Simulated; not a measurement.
**Field-gradient calculation of Cu$_{2}$O**

The run: field-gradient calculation of Cu$_{2}$O (Pn-3m, 6 atoms in the cell). Method and program: DFT, PBE, plane waves, PAW, no spin polarisation.

Figures and captions count atoms from 1; the log counts them from 0 in places.

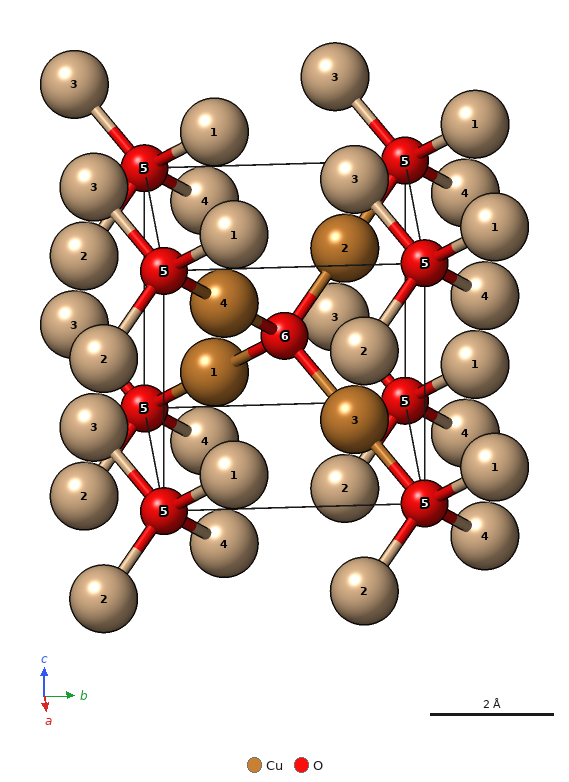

Figure 1. The structure (ball-and-stick view of the cell of the calculation, seen at an oblique angle; neighbours outside the cell are drawn fainter; atoms are numbered from 1 in the order of the input). Near neighbours in the crystal (not all of them lie inside the picture): Cu has 2 O at 1.84 Å; O has 4 Cu at 1.84 Å.

## Key numbers

- outcome: converged
- space group (tolerance 0.01 Å): Pn-3m (224)
- electrons treated: 88
- free energy: −27632.9681 eV
- Fermi energy: 11.270 eV
- gap on the k-point mesh: 0.53 eV
- pressure: 3.24 GPa
- field gradient V_zz (10²¹ V/m²): Cu −5.34, Cu −5.34, Cu −5.34, Cu −5.34, O 0.0000, O 0.0000
- largest force (length of the vector), held atoms and coordinates included: under 0.001 eV/Å
- hardware: 1 thread of Intel Xeon @ 2.50GHz (Skylake/Cascade Lake), 64 GiB of memory available, shared host
- wall time: 3.6 s
- peak memory: 0.4 GiB

Settings chosen away from the usual ones: scf.occupations.method = "fermi_dirac", scf.occupations.width = 0.005, scf.initial_density.chi_scale = 0.1.

## Input file
```yaml
crystal:
  lattice:
    - [4.26, 0.0, 0.0]
    - [0.0, 4.26, 0.0]
    - [0.0, 0.0, 4.26]
  atoms:
    - { symbol: Cu, position: [0.25, 0.25, 0.25] }
    - { symbol: Cu, position: [0.25, 0.75, 0.75] }
    - { symbol: Cu, position: [0.75, 0.75, 0.25] }
    - { symbol: Cu, position: [0.75, 0.25, 0.75] }
    - { symbol: O, position: [0.0, 0.0, 0.0] }
    - { symbol: O, position: [0.5, 0.5, 0.5] }
kpoints:
  mp_grid: { grid: [5, 5, 5] }
scf:
  occupations: { method: fermi_dirac, width: 0.005 }
  initial_density: { chi_scale: 0.1 }
hamiltonian:
  xc: pbe
  pseudopotentials: { kind: paw, frozen_core: stored }
output:
  forces: true
  stress: true
  populations: true
  efg: { quadrupole_moments_barn: { Cu: -0.22, O: -0.02558 } }
  write_density: true
  write_potential: true
  elf: true
  volumetric_format: npy
```

Run as:
```bash
dft run input.yaml --threads 1 --pin off --max-ram 3072MiB --backend cpu --events-out ev --progress --plain --runs-dir out
```

## The program's output
```
Engine: dft, x86_64-unknown-linux-gnu
Pseudopotentials: kind: paw
Pseudopotential: Cu, paw, valence charge 19, recommended cutoff 420 eV (normal), Cu.paw
Pseudopotential: O, paw, valence charge 6, recommended cutoff 420 eV (normal), O.paw
Functional definition: PBE
  parameter kappa = 0.804
  parameter beta = 0.06672455060314922
  exchange = pbe_x(kappa = kappa, mu = beta*pi^2/3)
  correlation = pbe_c(beta = beta)
Crystal: 6 atoms, lattice volume = 77.309 Å³
Basis set: ecut = 420 eV, 1503 PW (Γ), exchange–correlation on 60×60×60 points (8 copies of the dense FFT grid, shifted against one another)
Bands: 53, of which v1, the nominal top of the filled ones, is band 44 counted from 1 (43 counted from 0)
Symmetry: 48 space group operations
Space group: Pn-3m (ITA 224), of the structure as read, at distance tolerance 4.3e-5 Å
k-points: 10 of 125
Non-local potential: Cu, projectors of the file, l = 0: 3, l = 1: 2, l = 2: 3, l = 3: 1
Non-local potential: O, projectors of the file, l = 0: 2, l = 1: 2, l = 2: 1
PAW form: soft (Blöchl's): semilocal exchange-correlation on the pseudo side does not see the compensation charge
PAW one-centre angular grid: Cu, 590 points (default); XC on 64 Gauss nodes
PAW one-centre angular grid: O, 110 points (default); XC on 64 Gauss nodes
Initial density: superposition of atomic densities (chi_scale 0.1, normalization cell, long waves kept (reshape's long-wave potential 0.00 eV rms))
Initial wavefunctions: pseudopotential atomic-orbital guess
Functional: x = pbe(κ = 0.804, μ = 0.2195149727645171), c = pbe(β = 0.06672455060314922)
SCF iter   1: F=—  HF=-27633.050211 eV  |F-HF|=—  |Δ(HF+E_count)|=         —  Δρ=7.03e-2  dr2=1.95e0  ethr=3.10e-3  ⟨swp⟩=5.2  Hψ=1713  notcnv=0
preconditioner: auto → Resta (q_TF=auto, 2.788 Å⁻¹)  ε∞=11.3  [insulator: Δε(μ)=0.564 eV  Ē_g=9.858 eV  σ=0.005 eV  W_gap=1.00  n_scr=26 (ndim 8)  ℏωp=31.6 eV  f_vac=0.004  D(μ)=0.00/eV (n_scr^D=0)  ε∞_Penn≈11.3]
SCF iter   2: F=—  HF=-27632.980576 eV  |F-HF|=—  |Δ(HF+E_count)|=   6.96e-2  Δρ=2.87e-2  dr2=3.52e-1  ethr=2.22e-3  ⟨swp⟩=2.9  Hψ=924  notcnv=0  defer=27
SCF iter   3: F=—  HF=-27633.000286 eV  |F-HF|=—  |Δ(HF+E_count)|=   1.97e-2  Δρ=1.77e-2  dr2=1.58e-1  ethr=4.00e-4  ⟨swp⟩=2.4  Hψ=804  notcnv=0  defer=30
SCF iter   4: F=—  HF=-27632.966428 eV  |F-HF|=—  |Δ(HF+E_count)|=   3.39e-2  Δρ=2.59e-3  dr2=5.45e-3  ethr=1.79e-4  ⟨swp⟩=2.0  Hψ=828  notcnv=0  defer=34
SCF iter   5: F=—  HF=-27632.968209 eV  |F-HF|=—  |Δ(HF+E_count)|=   1.78e-3  Δρ=9.28e-4  dr2=9.02e-4  ethr=6.19e-6  ⟨swp⟩=2.2  Hψ=817  notcnv=0  defer=34
SCF iter   6: F=—  HF=-27632.968269 eV  |F-HF|=—  |Δ(HF+E_count)|=   5.99e-5  Δρ=2.58e-4  dr2=6.29e-5  ethr=1.03e-6  ⟨swp⟩=2.2  Hψ=785  notcnv=0  defer=34
SCF iter   7: F=—  HF=-27632.968273 eV  |F-HF|=—  |Δ(HF+E_count)|=   3.98e-6  Δρ=7.49e-5  dr2=4.89e-6  ethr=7.15e-8  ⟨swp⟩=2.1  Hψ=773  notcnv=0  defer=34
SCF iter   8: F=—  HF=-27632.968106 eV  |F-HF|=—  |Δ(HF+E_count)|=   1.67e-4  Δρ=1.32e-5  dr2=1.16e-7  ethr=5.55e-9  ⟨swp⟩=2.2  Hψ=807  notcnv=0  defer=34
SCF iter   9: F=-27632.968106 eV  HF=-27632.968106 eV  |F-HF|=7.43e-9  |Δ(HF+E_count)|=   7.88e-8  Δρ=3.52e-6  dr2=1.14e-8  ethr=1.14e-10  ⟨swp⟩=11.9  Hψ=3226  notcnv=0
SCF 1 converged in 9 iterations: F = -27632.968106 eV  dr2 = 1.14e-8
  greatest PAW one-centre occupation: 1.000 electrons in one spin orbital (limit 2), on the Cu atom at site 0 (counted from 0), in its partial waves of l = 0
```

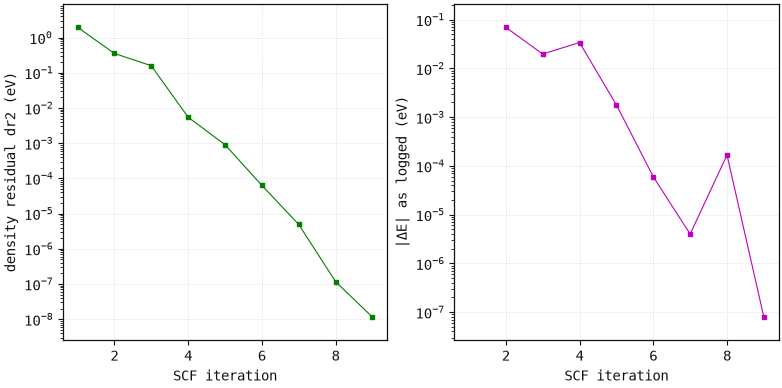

Figure 2. Convergence of the self-consistent field: density residual dr2 and size of the energy change against the SCF iteration. The residual falls at every step.

```
SCF converged after 9 iterations
Free energy (F): -27632.968106 eV
Harris-Foulkes:  -27632.968106 eV  (|F-HF|=7.43e-9)
Internal energy: -27632.968106 eV  (E = F + TS)
E sigma→0 (E₀):  -27632.968106 eV
Fermi energy:    11.269940 eV
--- Per-component energies (eV) ---
  E_band       = -1830.334312
  E_kinetic    = 1544.930959
  E_local      = -19739.705483  (includes V_loc(G=0)·N_el)
  E_nonlocal   = 1676.022388
  E_hartree    = 8616.140368
  E_xc         = -498.752171
  E_vxc        = -641.146743  (∫ρ·V_xc dr)
  E_paw        = -6981.351084  (= ΣΔE_a)
  E_vpaw       = -1902.715717  (= ΣTr[D̂ρ^β])
  E_aug_tail   = 0.006066  (compensation charges beyond the density's cutoff)
  E_ewald      = -12250.259150
  E_smearing   = -0.000000  (= −TS)
  E_closure    = -0.000000  (closes the sum)
  Σ components = -27632.968106   (vs F -27632.968106, Δ=0.00e0)
--- Forces (eV/Å), atoms counted from 1 ---
  atom   1  Cu     0.00000000    -0.00000000     0.00000000
  atom   2  Cu     0.00000000    -0.00000000    -0.00000000
  atom   3  Cu     0.00000000    -0.00000000     0.00000000
  atom   4  Cu     0.00000000    -0.00000000     0.00000000
  atom   5  O      0.00000000    -0.00000000     0.00000000
  atom   6  O      0.00000000    -0.00000000     0.00000000
  max |Σ_I F_I| component: 6.94e-18 eV/Å
--- Stress (GPa, compression-positive) ---
        3.244548      -0.000000       0.000000
       -0.000000       3.244548       0.000000
        0.000000       0.000000       3.244548
  P = ⅓ Tr σ = 3.2445 GPa (32.445 kbar)
--- PAW observables at the nuclei: V_zz in 10²¹ V/m², potentials from the cell's mean, atoms counted from 1 ---
  atom   1  Cu V_zz =    -5.343287   η = 0.0000   by run symmetry: allowed   C_q = +28.4240 MHz
            electrostatic potential = -3756.658353 V   contact ρ = none
  atom   2  Cu V_zz =    -5.343287   η = 0.0000   by run symmetry: allowed   C_q = +28.4240 MHz
            electrostatic potential = -3756.658353 V   contact ρ = none
  atom   3  Cu V_zz =    -5.343287   η = 0.0000   by run symmetry: allowed   C_q = +28.4240 MHz
            electrostatic potential = -3756.658353 V   contact ρ = none
  atom   4  Cu V_zz =    -5.343287   η = 0.0000   by run symmetry: allowed   C_q = +28.4240 MHz
            electrostatic potential = -3756.658353 V   contact ρ = none
  atom   5  O  V_zz =    -0.000000   η = 0.0000   by run symmetry: forbidden   C_q = +0.0000 MHz
            electrostatic potential = -623.232297 V   contact ρ = none
  atom   6  O  V_zz =    -0.000000   η = 0.0000   by run symmetry: forbidden   C_q = +0.0000 MHz
            electrostatic potential = -623.232297 V   contact ρ = none
--- Band table (eV; the first three rows and the last of 10) ---
  k-point 0: bands = ["-101.0661", "-101.0648", "-101.0648", "-101.0648", "-58.6248", "-58.6105", "-58.6105", "-58.6105", "-58.3867", "-58.3867", "-58.3790", "-58.3790", "-58.3790", "-58.3756", "-58.3756", "-58.3756", "-9.2082", "-8.4574", "3.7061", "3.7061", "3.7061", "6.0994", "6.1496", "6.1496", "6.1496", "7.9765", "7.9765", "8.1052", "8.1052", "8.1052", "8.9887", "8.9887", "9.1022", "9.1022", "9.1022", "9.2427", "9.2427", "9.2427", "9.4449", "9.4449", "9.4449", "11.0002", "11.0002", "11.0002", "11.5342", "12.2115", "12.2115", "18.9112", "18.9112", "18.9112", "20.2742", "20.2742", "20.2742"]
  k-point 1: bands = ["-101.0661", "-101.0649", "-101.0647", "-101.0647", "-58.6235", "-58.6119", "-58.6105", "-58.6105", "-58.3859", "-58.3856", "-58.3798", "-58.3788", "-58.3788", "-58.3767", "-58.3759", "-58.3759", "-9.1356", "-8.5277", "3.8063", "3.8523", "3.8523", "5.4229", "5.7950", "5.7950", "6.6458", "8.0472", "8.1020", "8.1906", "8.3623", "8.3623", "8.9706", "9.0166", "9.0170", "9.0909", "9.1400", "9.1400", "9.2841", "9.3314", "9.3314", "9.4173", "9.4173", "9.9230", "10.9026", "10.9026", "11.8764", "12.8253", "13.3366", "18.3647", "18.5640", "18.7302", "18.7302", "19.5253", "19.5253"]
  k-point 2: bands = ["-101.0657", "-101.0652", "-101.0648", "-101.0648", "-58.6199", "-58.6155", "-58.6105", "-58.6105", "-58.3840", "-58.3829", "-58.3817", "-58.3795", "-58.3783", "-58.3783", "-58.3764", "-58.3764", "-8.9462", "-8.7137", "4.1255", "4.2131", "4.2131", "4.6840", "5.1892", "5.1892", "7.2303", "7.8761", "8.2657", "8.5068", "8.6373", "8.7290", "8.7290", "8.7614", "8.9413", "9.0367", "9.0367", "9.0870", "9.0905", "9.1848", "9.3336", "9.3336", "9.7136", "9.7136", "10.6679", "10.6679", "12.7554", "13.6356", "14.2822", "16.2487", "18.4376", "18.4376", "18.7613", "18.7613", "19.1600"]
  k-point 9: bands = ["-101.0653", "-101.0651", "-101.0651", "-101.0651", "-58.6243", "-58.6114", "-58.6104", "-58.6104", "-58.3855", "-58.3855", "-58.3850", "-58.3767", "-58.3767", "-58.3761", "-58.3759", "-58.3759", "-9.0008", "-8.5772", "3.8083", "3.8228", "3.8228", "5.2644", "5.2644", "5.2831", "7.7203", "7.8432", "7.8432", "8.5235", "8.5235", "8.7093", "8.7093", "8.7685", "8.9877", "9.0453", "9.0453", "9.2594", "9.2722", "9.2722", "9.3454", "9.3454", "10.0604", "10.1383", "10.3402", "10.3402", "13.4337", "13.6918", "13.6918", "15.3244", "15.8411", "15.8411", "19.0517", "19.4383", "23.9770"]
--- Löwdin populations: 6 sites ---
  site symbol       q [e]
     0     Cu     18.4435
     1     Cu     18.4435
     2     Cu     18.4435
     3     Cu     18.4435
     4      O      6.9324
     5      O      6.9324
  spilling = 0.004102 (of n_electrons = 88.000000)
```

## File rho_z.tsv
```
# z_ang	rho[e/angstrom^3]
# format = dft-planar-average/11
# lattice	4.260000000	0.000000000	0.000000000
# lattice	0.000000000	4.260000000	0.000000000
# lattice	0.000000000	0.000000000	4.260000000
# sites	6
# site	29	1.065000000	1.065000000	1.065000000
# site	29	1.065000000	3.195000000	3.195000000
# site	29	3.195000000	3.195000000	1.065000000
# site	29	3.195000000	1.065000000	3.195000000
# site	8	0.000000000	0.000000000	0.000000000
# site	8	2.130000000	2.130000000	2.130000000
0.000000	4.942902e-1
0.142000	4.799735e-1
0.284000	4.588406e-1
0.426000	4.953837e-1
0.568000	7.013203e-1
0.710000	1.225263e0
0.852000	2.083974e0
0.994000	2.845293e0
1.136000	2.845293e0
1.278000	2.083974e0
1.420000	1.225263e0
1.562000	7.013203e-1
1.704000	4.953837e-1
1.846000	4.588406e-1
1.988000	4.799735e-1
2.130000	4.942902e-1
2.272000	4.799735e-1
2.414000	4.588406e-1
2.556000	4.953837e-1
2.698000	7.013203e-1
2.840000	1.225263e0
2.982000	2.083974e0
3.124000	2.845293e0
3.266000	2.845293e0
3.408000	2.083974e0
3.550000	1.225263e0
3.692000	7.013203e-1
3.834000	4.953837e-1
3.976000	4.588406e-1
4.118000	4.799735e-1
```

## File v_z.tsv
```
# z_ang	v_es[eV]	v_tot[eV]
# format = dft-planar-average/11
# xc	pbe
# density_cutoff_ev	1680
# datasets	Cu=:simpson_from_first_knot:soft	O=:simpson_from_first_knot:soft
# lattice	4.260000000	0.000000000	0.000000000
# lattice	0.000000000	4.260000000	0.000000000
# lattice	0.000000000	0.000000000	4.260000000
# sites	6
# site	29	1.065000000	1.065000000	1.065000000
# site	29	1.065000000	3.195000000	3.195000000
# site	29	3.195000000	3.195000000	1.065000000
# site	29	3.195000000	1.065000000	3.195000000
# site	8	0.000000000	0.000000000	0.000000000
# site	8	2.130000000	2.130000000	2.130000000
0.000000	8.800886e0	-1.151272e0
0.142000	8.697929e0	-1.322796e0
0.284000	8.120767e0	-2.074085e0
0.426000	6.850976e0	-3.562870e0
0.568000	5.259556e0	-5.387782e0
0.710000	3.668327e0	-7.237821e0
0.852000	2.278130e0	-8.892266e0
0.994000	1.551500e0	-9.793316e0
1.136000	1.551500e0	-9.793316e0
1.278000	2.278130e0	-8.892266e0
1.420000	3.668327e0	-7.237821e0
1.562000	5.259556e0	-5.387782e0
1.704000	6.850976e0	-3.562870e0
1.846000	8.120767e0	-2.074085e0
1.988000	8.697929e0	-1.322796e0
2.130000	8.800886e0	-1.151272e0
2.272000	8.697929e0	-1.322796e0
2.414000	8.120767e0	-2.074085e0
2.556000	6.850976e0	-3.562870e0
2.698000	5.259556e0	-5.387782e0
2.840000	3.668327e0	-7.237821e0
2.982000	2.278130e0	-8.892266e0
3.124000	1.551500e0	-9.793316e0
3.266000	1.551500e0	-9.793316e0
3.408000	2.278130e0	-8.892266e0
3.550000	3.668327e0	-7.237821e0
3.692000	5.259556e0	-5.387782e0
3.834000	6.850976e0	-3.562870e0
3.976000	8.120767e0	-2.074085e0
4.118000	8.697929e0	-1.322796e0
```

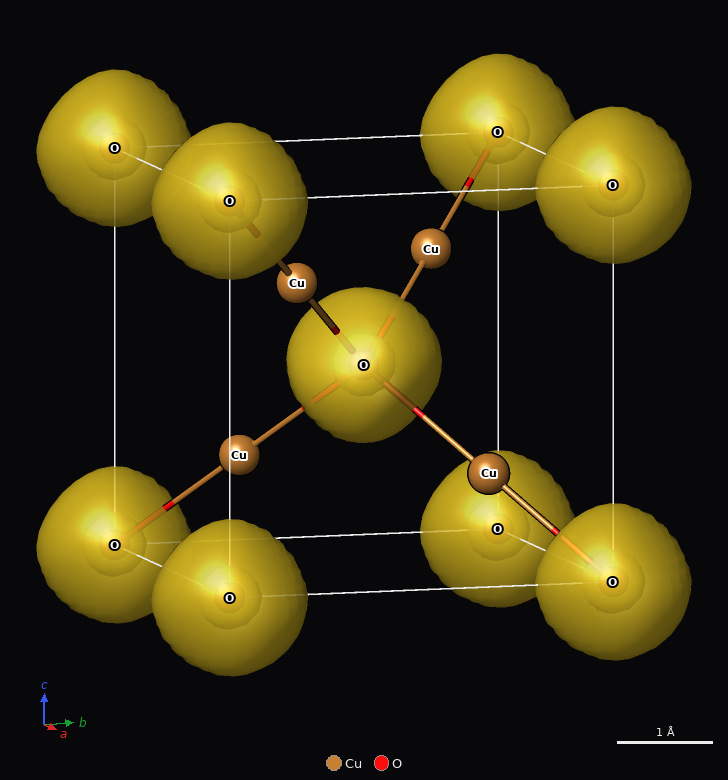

Figure 3. Isosurface of the ELF at 0.65 (yellow), seen slightly off an axis. Only the valence region is drawn (cores and ρ < 0.01 e/Å³ removed). Sticks mark near contacts. The outline is the cell set on symmetry axes. Values along the shortest contacts: Cu–O (1.84 Å): the ELF is about 0.25 at the midpoint. The fields are those of the smooth PAW valence density.

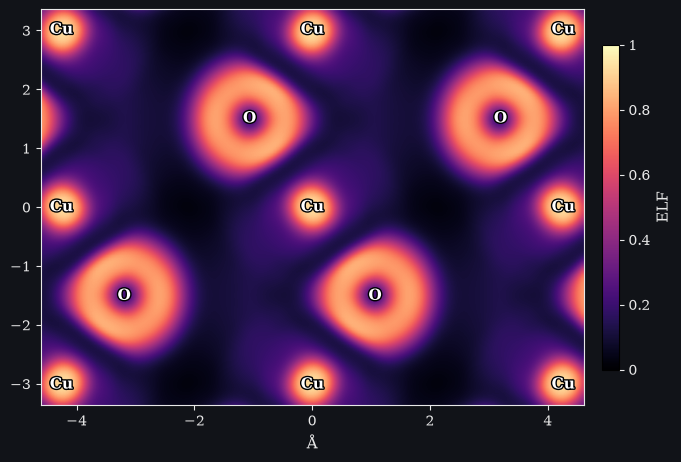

Figure 4. Electron localisation function on the (101) plane of the conventional cell. Atoms in the plane: Cu and O. Cu–O (1.84 Å): the ELF is about 0.25 at the midpoint. The strong features right at Cu lie inside the PAW spheres (semicore, d or f shells) and say nothing about bonding.
